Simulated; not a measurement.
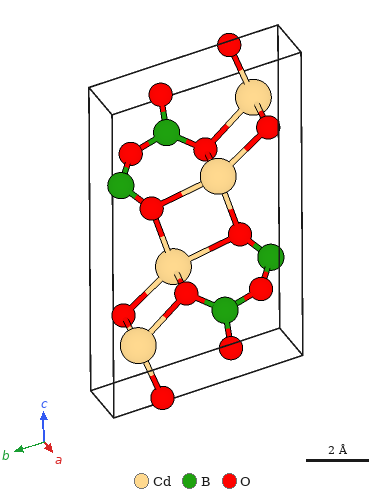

The figure gives a ball-and-stick picture of the atoms, viewed from a general direction. The frame is the conventional unit cell; atoms at its boundary are shown with their periodic copies.

Edges and angles: a = 3.515 Å, b = 6.462 Å, c = 10.056 Å, α = 105.90°, β = 91.53°, γ = 91.16°.

Sticks join B–O up to 1.74 Å, Cd–O up to 2.73 Å (cut-off distances).

The composition is Cd2B2O5.

Question: Name the space group.

Answer: P-1 (No. 2).

Question: To which atoms is each B bonded?

Answer: Three O in a distorted trigonal planar arrangement at about 1.4 Å.

Question: Describe the bonded network.

Answer: The bonds build a three-dimensional framework.

The structure comes from a structure listed in the Materials Project. Relaxation method: unnamed code, DFT, PBE, plane waves, PAW.

The PBE relaxation behind this (18 atoms in its input) took 39 s on one NVIDIA H100 GPU, with 4 threads of AMD EPYC 7R13 (Zen 3). The host was shared, and the program was a development build.
